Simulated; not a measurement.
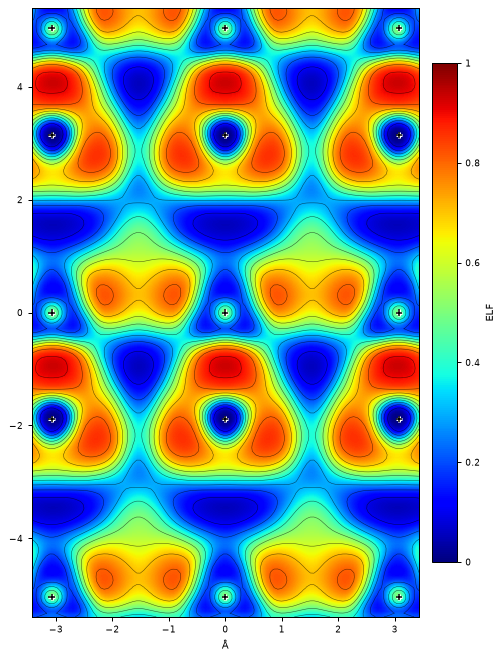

The ELF on a plane through atoms (crosses mark nuclei in the plane).

All numbers below come from DFT PBEsol, scalar-relativistic, plane waves, PAW.

Candidates:
A. SiC, a = 3.08 Å, b = 3.08 Å, c = 10.08 Å, α = 90.00°, β = 90.00°, γ = 120.00°. Space group P6₃mc; a cell that goes back to a database of computed crystals (as listed there, or changed since), not necessarily the ambient phase.
B. C (slab), a = 2.46 Å, b = 2.46 Å, c = 26.71 Å, α = 90.00°, β = 90.00°, γ = 120.00°. 
C. Bi2TeSe2, a = 4.21 Å, b = 4.21 Å, c = 29.13 Å, α = 90.00°, β = 90.00°, γ = 120.00°. Space group R3m; a generated structure, not necessarily the stable one.

### Which system is this?

Candidate A: SiC on the (100) plane of the conventional cell, which holds Si and C. Si–C (1.89 Å): the ELF peaks at about 0.95 between the atoms, as expected for a covalent bond.

Time and hardware: 3 timed runs behind this (inputs of 5 to 8 atoms) took 6 s to 6.7 min of wall time each, on 1 to 2 threads of Arm Neoverse V1 or Arm Neoverse V2. The hosts were shared, so the times are rough. The program was a development build.
